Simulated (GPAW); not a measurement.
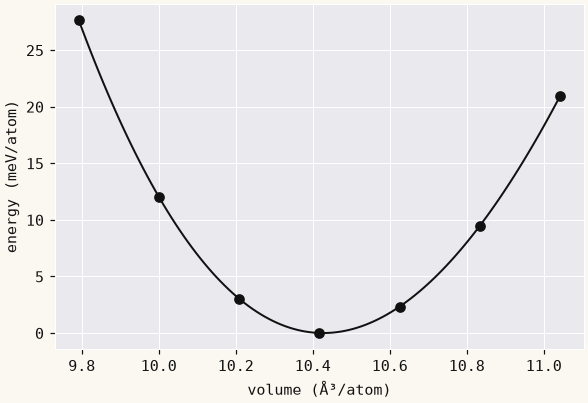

Plotted: energy against volume.

Method: PAW DFT in plane waves, on a grid or in atomic orbitals, no spin polarisation; energies at scaled volumes of the given cell, shape and fractions fixed, counted from the fit's minimum, third-order Birch-Murnaghan fit (GPAW 26.7.0). Level: PBEsol with D4.

For which of these solids was it computed?
A. Sn, Fd-3m (No. 227)
B. HgS, F-43m (No. 216)
C. C, Fd-3m (No. 227)
D. AlN, F-43m (No. 216)

Answer. D, AlN: energy from 0.04 meV/atom to 27.66 meV/atom, V0 10.43 Å³/atom, B0 205 GPa. The others give: HgS, energy from 0.08 meV/atom to 23.02 meV/atom, V0 25.15 Å³/atom, B0 63.3 GPa; Sn, energy from 0.45 meV/atom to 26.15 meV/atom, V0 34.14 Å³/atom, B0 44.6 GPa; C, energy from 0.12 meV/atom to 42.73 meV/atom, V0 5.578 Å³/atom, B0 457 GPa.

For HgS, limits of the calculation: spin-orbit coupling left out, heavy elements.

Cost: 4 timed runs behind this (PBEsol+D4 equation of state; inputs of 2 atoms) took 51 to 99 s of wall time each, on one thread of various Arm Neoverse and Intel Xeon processors. The hosts were shared with other jobs, which can slow a run.
